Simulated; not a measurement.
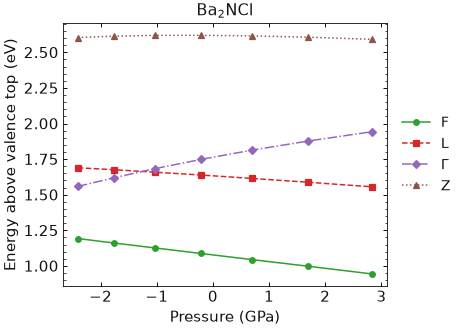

Lowest conduction level at each named k point, counted from the valence-band top at F. In reduced coordinates of the cell that was run, F is (0.5, 0.5, 0), L is (0.5, 0, 0) and Z is (0.5, 0.5, 0.5).

System: Ba₂NCl, space group R-3m, 4 atoms in the primitive cell. The cell is scaled at fixed shape and fractional positions. At 28.27 Å³/atom, a = 4.132 Å, c = 22.944 Å (hexagonal axes). PBE, built-in PAW, no spin polarisation, no spin-orbit coupling, 8×8×8 k mesh, 420 eV cutoff.

How does each level move from −2.4 GPa to 2.8 GPa?

F falls by 0.25 eV, L falls by 0.13 eV, Γ rises by 0.38 eV and Z stays within 0.03 eV.

What are the pressure coefficients?

Straight lines through the points have slopes of −47 at F, −26 at L, +73 at Γ and −3 at Z (meV per GPa).

Which of these conduction levels is lowest, and does that change?

The lowest is the one at F, over the whole range, so among these points the gap stays direct.

The values:
| pressure | F (eV) | L (eV) | Γ (eV) | Z (eV) | volume (Å³/atom) |
| --- | --- | --- | --- | --- | --- |
| −2.4 GPa | 1.19 | 1.69 | 1.56 | 2.60 | 29.97 |
| −1.8 GPa | 1.16 | 1.68 | 1.62 | 2.61 | 29.41 |
| −1.0 GPa | 1.13 | 1.66 | 1.68 | 2.62 | 28.84 |
| −0.2 GPa | 1.09 | 1.64 | 1.75 | 2.62 | 28.27 |
| 0.7 GPa | 1.04 | 1.61 | 1.81 | 2.62 | 27.71 |
| 1.7 GPa | 1.00 | 1.59 | 1.88 | 2.61 | 27.14 |
| 2.8 GPa | 0.94 | 1.56 | 1.94 | 2.59 | 26.58 |

LDA, GGA and most meta-GGA functionals understate gaps. The cell comes from a database of computed structures, and whether it is the stable form of this composition wasn't checked.

Run times: 7 timed runs behind this (PBE single point; inputs of 4 atoms) took 6.3 to 7.7 s of wall time each (median 7 s), on 2 threads of Intel Xeon at 2.7 GHz. Launch command: `dft run input.yaml --threads 2 --pin off --max-ram 5120MiB --backend cpu --events-out ev --progress --plain --runs-dir out`. The hosts were shared, and the program was a development build.
